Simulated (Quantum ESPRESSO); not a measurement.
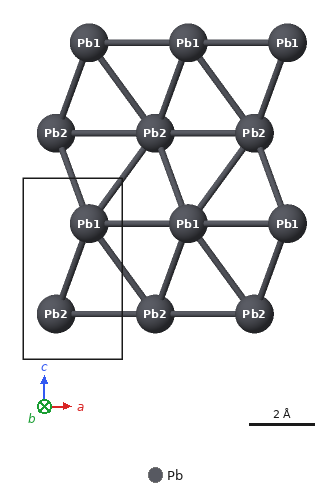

Fig. 1: The input geometry (ball-and-stick view of the cell of the calculation, repeated 3 × 1 × 2, along the b axis; atoms are numbered from 1 in the order of the input). An atom can appear more than once, as a periodic image.

Run report: Pb, geometry relaxation

Pb (P2₁/m, 2 atoms in the cell), computed with Kohn-Sham DFT of a periodic cell, PBEsol, GBRV 1.5 PBEsol, no spin polarisation (Quantum ESPRESSO 7.5).

The structure derives from an entry of the Crystallography Open Database.

Output
```
This program is part of the open-source Quantum ESPRESSO suite
     for quantum simulation of materials; please cite
         "P. Giannozzi et al., J. Phys.:Condens. Matter 21 395502 (2009);
         "P. Giannozzi et al., J. Phys.:Condens. Matter 29 465901 (2017);
         "P. Giannozzi et al., J. Chem. Phys. 152 154105 (2020);
          URL
     in publications or presentations arising from this work. More details at

     Message from routine setup:
     using ibrav=0 with symmetry is DISCOURAGED, use correct ibrav instead

     K-points division:     npool     =       2
     Subspace diagonalization in iterative solution of the eigenvalue problem:
     a serial algorithm will be used

     G-vector sticks info
     --------------------
     sticks:   dense  smooth     PW     G-vecs:    dense   smooth      PW
     Sum        1071     535    167                45637    16139    2871

     Using Slab Decomposition

     bravais-lattice index     =            0
     lattice parameter (alat)  =       6.5776  a.u.
     unit-cell volume          =     395.4793 (a.u.)^3
     number of atoms/cell      =            2
     number of atomic types    =            1
     number of electrons       =        28.00
     number of Kohn-Sham states=           21
     kinetic-energy cutoff     =      45.0000  Ry
     charge density cutoff     =     360.0000  Ry
     scf convergence threshold =      4.0E-10
     mixing beta               =       0.5000
     number of iterations used =            8  plain     mixing
     energy convergence thresh.=      1.0E-05
     force convergence thresh. =      4.0E-04
     Exchange-correlation= SLA  PW   PSX  PSC
                           (   1   4  10   8   0   0   0)
     nstep                     =           40

     celldm(1)=   6.577562  celldm(2)=   0.000000  celldm(3)=   0.000000
     celldm(4)=   0.000000  celldm(5)=   0.000000  celldm(6)=   0.000000

     crystal axes: (cart. coord. in units of alat)
               a(1) = (   0.999800   0.019996   0.000000 )
               a(2) = (  -0.482583   0.855854   0.000000 )
               a(3) = (   0.000000   0.000000   1.606001 )

     reciprocal axes: (cart. coord. in units 2 pi/alat)
               b(1) = (  0.989046  0.557685 -0.000000 )
               b(2) = ( -0.023108  1.155394  0.000000 )
               b(3) = (  0.000000 -0.000000  0.622665 )

     PseudoPot. # 1 for Pb read from file:
     pb_pbesol_v1.uspp.F.UPF
     Pseudo is Ultrasoft + core correction, Zval = 14.0
     Generated by new atomic code, or converted to UPF format
     Using radial grid of  899 points,  6 beta functions with:
                l(1) =   0
                l(2) =   0
                l(3) =   1
                l(4) =   1
                l(5) =   2
                l(6) =   2
     Q(r) pseudized with  6 coefficients,  rinner =    1.000   1.000   1.000
                                                       1.000   1.000

     atomic species   valence    mass     pseudopotential
     Pb               14.00   207.20000     Pb( 1.00)

      4 Sym. Ops., with inversion, found ( 2 have fractional translation)

   Cartesian axes

     site n.     atom                  positions (alat units)
         1        Pb     tau(   1) = (   0.5056724   0.2986154   1.2045005  )
         2        Pb     tau(   2) = (   0.0115447   0.5772348   0.4015002  )

     number of k points=   123  Fermi-Dirac smearing, width (Ry)=  0.0037

     Number of k-points >= 100: set verbosity='high' to print them.

     Dense  grid:    45637 G-vectors     FFT dimensions: (  40,  40,  64)

     Smooth grid:    16139 G-vectors     FFT dimensions: (  30,  27,  48)

     Check: negative core charge=   -0.000002

     Initial potential from superposition of free atoms

     starting charge      27.9958, renormalised to      28.0000

     negative rho (up, down):  3.174E-02 0.000E+00
     Starting wfcs are   18 randomized atomic wfcs +    3 random wfcs

     Self-consistent Calculation

     iteration #  1     ecut=    45.00 Ry     beta= 0.50
     Davidson diagonalization with overlap
     ethr =  1.00E-02,  avg # of iterations =  4.2

     Threshold (ethr) on eigenvalues was too large:
     Diagonalizing with lowered threshold

     Davidson diagonalization with overlap
     c_bands:  1 eigenvalues not converged
     c_bands:  1 eigenvalues not converged
     c_bands:  2 eigenvalues not converged
     c_bands:  1 eigenvalues not converged
     c_bands:  2 eigenvalues not converged
     c_bands:  1 eigenvalues not converged
     c_bands:  1 eigenvalues not converged
     ethr =  2.04E-05,  avg # of iterations =  8.1

     negative rho (up, down):  3.186E-02 0.000E+00

     total energy              =    -327.77390178 Ry
     estimated scf accuracy    <       0.00585390 Ry

     iteration #  2     ecut=    45.00 Ry     beta= 0.50
     Davidson diagonalization with overlap
     ethr =  2.09E-05,  avg # of iterations =  2.3

     negative rho (up, down):  3.216E-02 0.000E+00

     total energy              =    -327.77464481 Ry
     estimated scf accuracy    <       0.00035499 Ry

     iteration #  3     ecut=    45.00 Ry     beta= 0.50
     Davidson diagonalization with overlap
     c_bands:  1 eigenvalues not converged
     c_bands:  1 eigenvalues not converged
     c_bands:  1 eigenvalues not converged
     c_bands:  2 eigenvalues not converged
     c_bands:  1 eigenvalues not converged
     c_bands:  1 eigenvalues not converged
     c_bands:  1 eigenvalues not converged
     c_bands:  3 eigenvalues not converged
     c_bands:  2 eigenvalues not converged
     c_bands:  2 eigenvalues not converged
     ethr =  1.27E-06,  avg # of iterations = 11.4

     negative rho (up, down):  3.253E-02 0.000E+00

     total energy              =    -327.77470630 Ry
     estimated scf accuracy    <       0.00004174 Ry

     iteration #  4     ecut=    45.00 Ry     beta= 0.50
     Davidson diagonalization with overlap
     c_bands:  1 eigenvalues not converged
     c_bands:  2 eigenvalues not converged
     c_bands:  1 eigenvalues not converged
     c_bands:  2 eigenvalues not converged
     ethr =  1.49E-07,  avg # of iterations =  7.7

     negative rho (up, down):  3.262E-02 0.000E+00

     total energy              =    -327.77471680 Ry
     estimated scf accuracy    <       0.00000042 Ry

     iteration #  5     ecut=    45.00 Ry     beta= 0.50
     Davidson diagonalization with overlap
     c_bands:  1 eigenvalues not converged
     c_bands:  1 eigenvalues not converged
     c_bands:  1 eigenvalues not converged
     c_bands:  1 eigenvalues not converged
     ethr =  1.49E-09,  avg # of iterations =  6.1

     negative rho (up, down):  3.264E-02 0.000E+00

     total energy              =    -327.77471727 Ry
     estimated scf accuracy    <       0.00000004 Ry

     iteration #  6     ecut=    45.00 Ry     beta= 0.50
     Davidson diagonalization with overlap
     ethr =  1.52E-10,  avg # of iterations =  3.3

     negative rho (up, down):  3.264E-02 0.000E+00

     total energy              =    -327.77471729 Ry
     estimated scf accuracy    <          5.7E-09 Ry

     iteration #  7     ecut=    45.00 Ry     beta= 0.50
     Davidson diagonalization with overlap
     c_bands:  2 eigenvalues not converged
     ethr =  2.02E-11,  avg # of iterations =  3.4

     negative rho (up, down):  3.264E-02 0.000E+00

     End of self-consistent calculation

     Number of k-points >= 100: set verbosity='high' to print the bands.

     the Fermi energy is    11.5829 ev

!    total energy              =    -327.77471729 Ry
     estimated scf accuracy    <          2.9E-10 Ry
     smearing contrib. (-TS)   =      -0.00084157 Ry
     internal energy E=F+TS    =    -327.77387572 Ry

     The total energy is F=E-TS. E is the sum of the following terms:
     one-electron contribution =     -58.54801573 Ry
     hartree contribution      =      51.22134738 Ry
     xc contribution           =    -126.14639826 Ry
     ewald contribution        =    -194.30080911 Ry

     convergence has been achieved in   7 iterations

     negative rho (up, down):  3.264E-02 0.000E+00

     Forces acting on atoms (cartesian axes, Ry/au):

     atom    1 type  1   force =     0.00016077    0.00017234    0.00000000
     atom    2 type  1   force =    -0.00016077   -0.00017234    0.00000000

     Total force =     0.000333     Total SCF correction =     0.000017

     Computing stress (Cartesian axis) and pressure

     negative rho (up, down):  3.264E-02 0.000E+00
          total   stress  (Ry/bohr**3)                   (kbar)     P=        9.84
  -0.00001566  -0.00003050   0.00000000           -2.30       -4.49        0.00
  -0.00003050  -0.00000800   0.00000000           -4.49       -1.18        0.00
   0.00000000   0.00000000   0.00022431            0.00        0.00       33.00

     BFGS Geometry Optimization
     Energy error            =      1.1E-07 Ry
     Gradient error          =      1.7E-04 Ry/Bohr

     bfgs converged in   1 scf cycles and   0 bfgs steps
     (criteria: energy <  1.0E-05 Ry, force <  4.0E-04 Ry/Bohr)

     End of BFGS Geometry Optimization

     Final energy             =    -327.7747172865 Ry
Begin final coordinates

ATOMIC_POSITIONS (crystal)
Pb               0.6666666667        0.3333333333        0.7500000000
Pb               0.3333333333        0.6666666667        0.2500000000
End final coordinates

=------------------------------------------------------------------------------=
   JOB DONE.
=------------------------------------------------------------------------------=
```

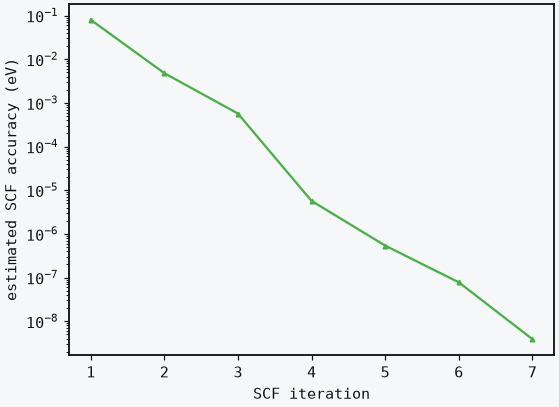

Fig. 2: Convergence of the self-consistent field: estimated SCF accuracy against the iteration. The field takes 7 iterations in all.

This output came from the following input.

The input
```
&CONTROL
  calculation = 'relax'
  prefix = 'pwscf'
  outdir = './tmp'
  pseudo_dir = './pseudo'
  tprnfor = .true.
  tstress = .true.
  disk_io = 'low'
  nstep = 40
  forc_conv_thr = 0.0004
  etot_conv_thr = 1d-05
/
&SYSTEM
  ibrav = 0
  nat = 2
  ntyp = 1
  ecutwfc = 45
  ecutrho = 360
  nbnd = 21
  occupations = 'smearing'
  smearing = 'fd'
  degauss = 0.00367493
/
&ELECTRONS
  conv_thr = 4d-10
  electron_maxstep = 120
  mixing_beta = 0.5
/
&IONS
  ion_dynamics = 'bfgs'
/
ATOMIC_SPECIES
Pb   207.2000 pb_pbesol_v1.uspp.F.UPF
CELL_PARAMETERS angstrom
   3.4800000000    0.0696000000    0.0000000000
  -1.6797246319    2.9789684052    0.0000000000
   0.0000000000    0.0000000000    5.5900000000
ATOMIC_POSITIONS crystal
Pb     0.6666666667    0.3333333333    0.7500000000
Pb     0.3333333333    0.6666666667    0.2500000000
K_POINTS automatic
9 9 5 0 0 0
```

Run as:
```bash
OMP_NUM_THREADS=1 mpirun -n 2 pw.x -nk 2 -in pw.in > pw.out
```

Key numbers

| quantity | value |
| --- | --- |
| outcome | converged |
| space group (tolerance 0.01 Å) | P2₁/m (11) |
| electrons treated | 28 |
| free energy | −4459.6022 eV |
| Fermi energy | 11.583 eV |
| gap on the k-point mesh | none (metallic) |
| pressure | 0.98 GPa |
| final volume | 58.60 Å³ |
| largest force (length of the vector) | 0.006 eV/Å |
| hardware | 2 threads of Intel Xeon @ 2.70GHz, 189 GiB of memory available, shared host |
| wall time | 51 s (CPU time 1.7 min) |
| peak memory | 0.34 GiB |

Notes on the run: eigenvalues not converged; negative rho. Spin–orbit coupling is left out, which matters for Pb.
